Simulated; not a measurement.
**Run report: Ge₂₄Si₂₅ (charge +1), geometry relaxation (part 5 of 5)**

Ge₂₄Si₂₅ (defect cell, 49 atoms in the cell, total charge +1); DFT PBE, scalar-relativistic, plane waves, PAW; cutoff 420 eV, 2×2×2 k-mesh, Gaussian smearing of 0.02 eV, collinear spins. The structure derives from a Materials Project entry. The run did not end well. It belongs to a series of runs on one base structure; here: Si interstitial, charge +1, atoms relaxed at the host's cell.

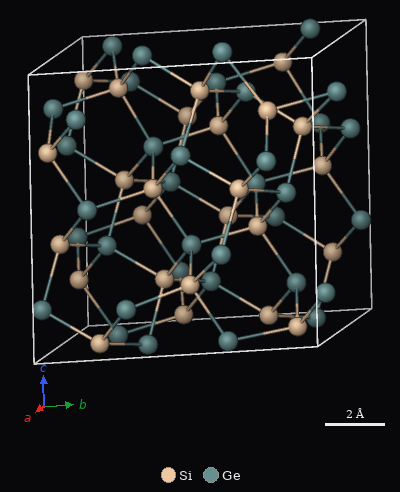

Fig. 1: The geometry at step 4 of the log (ball-and-stick view of the cell of the calculation, seen slightly off an axis).

**Trajectory as extended XYZ, continued**
```
49
Lattice="3.9430 -6.8294 -6.5100 -7.8859 0.0000 -6.5100 3.9430 6.8294 -6.5100" Properties=species:S:1:pos:R:3:forces:R:3 step=4 energy=-118977.22064
Si   -0.0047   -2.2605   -7.3534   -0.0013  -0.0018   0.0013
Si    3.9398    4.5463   -7.3218    0.0038   0.0041  -0.0007
Si    1.9673   -5.6851   -7.3218    0.0017  -0.0053  -0.0007
Si   -3.9501   -2.2497   -7.3244    0.0108  -0.0056   0.0114
Si    1.9600    1.1262   -7.3534    0.0022  -0.0002   0.0013
Si   -5.9071    1.1388   -7.3218   -0.0055   0.0012  -0.0007
Si    1.9357    1.1261  -13.8780    0.0831   0.0456   0.0514
Si    0.0267    4.5457   -7.3244   -0.0103  -0.0066   0.0114
Si    3.9233   -2.2960   -7.3244   -0.0006   0.0122   0.0114
Si   -1.9430    1.1133  -13.8780   -0.0810   0.0491   0.0514
Si   -1.9553    1.1343   -7.3534   -0.0009   0.0020   0.0013
Si    0.0074   -2.2394  -13.8780   -0.0020  -0.0947   0.0514
Si   -1.9645   -1.1692  -10.6144    0.0012   0.0037   0.0019
Si   -1.9868   -1.1129   -4.0895   -0.0012  -0.0068  -0.0083
Si    0.1671   -4.4640  -10.6614    0.0331   0.0323   0.0045
Si    1.9572   -1.1641   -4.0895    0.0065   0.0023  -0.0083
Si   -0.0303    2.2859  -10.6144    0.0026  -0.0029   0.0019
Si    0.0296    2.2770   -4.0895   -0.0053   0.0045  -0.0083
Si   -3.9441   -4.5911  -10.5822    0.0016   0.1230  -0.0662
Si   -2.0040    5.7112  -10.5822    0.1057  -0.0629  -0.0662
Si    1.9948   -1.1167  -10.6144   -0.0038  -0.0008   0.0019
Si    3.7824    2.3767  -10.6614   -0.0445   0.0125   0.0045
Si   -3.9495    2.0873  -10.6614    0.0114  -0.0448   0.0045
Si    5.9481   -1.1201  -10.5822   -0.1073  -0.0601  -0.0662
Ge    0.0276   -2.2331   -9.7822   -0.0039  -0.0050  -0.0061
Ge    3.9151    4.5963   -9.7532    0.0004   0.0011  -0.0080
Ge    2.0229   -5.6887   -9.7532    0.0007  -0.0009  -0.0080
Ge   -3.9476   -2.2879   -9.7606   -0.0065   0.0160  -0.0129
Ge    1.9201    1.1405   -9.7822    0.0063  -0.0009  -0.0061
Ge   -5.9381    1.0925   -9.7532   -0.0011  -0.0002  -0.0080
Ge    2.1578    1.2484  -16.3253   -0.0562  -0.0321  -0.0261
Ge   -0.0075    4.5627   -9.7606    0.0171  -0.0023  -0.0129
Ge    3.9552   -2.2748   -9.7606   -0.0106  -0.0136  -0.0129
Ge   -2.1601    1.2445  -16.3253    0.0559  -0.0327  -0.0261
Ge   -1.9477    1.0926   -9.7822   -0.0024   0.0059  -0.0061
Ge    0.0023   -2.4929  -16.3253    0.0004   0.0647  -0.0261
Ge   -1.9883   -1.1578  -13.0455   -0.0208  -0.0091   0.0203
Ge   -1.9685   -1.1279   -6.5204    0.0058   0.0015   0.0048
Ge    0.0255   -4.5393  -13.0790   -0.0007   0.0116  -0.0061
Ge    1.9610   -1.1409   -6.5204   -0.0043   0.0043   0.0048
Ge   -0.0086    2.3008  -13.0455    0.0025   0.0225   0.0203
Ge    0.0075    2.2687   -6.5204   -0.0016  -0.0058   0.0048
Ge   -3.9417   -4.5773  -13.0176   -0.0006  -0.0169  -0.0115
Ge   -1.9932    5.7023  -13.0176   -0.0144   0.0090  -0.0115
Ge    1.9969   -1.1430  -13.0455    0.0183  -0.0134   0.0203
Ge    3.9184    2.2917  -13.0790   -0.0097  -0.0064  -0.0061
Ge   -3.9439    2.2476  -13.0790    0.0104  -0.0052  -0.0061
Ge    5.9349   -1.1249  -13.0176    0.0150   0.0080  -0.0115
Si    0.0000    0.0000  -15.6624    0.0000   0.0000   0.1515
```

**What the run reported**

| quantity | value |
| --- | --- |
| outcome | stopped at the time limit |
| hardware | 4 threads of Arm Neoverse V1, 24 GiB of memory available, shared host |
| wall time | 14 min (CPU time 53 min) |
| peak memory | 4.7 GiB |

**Diagnosis**

The run was cut off by its time limit, so the output is incomplete.
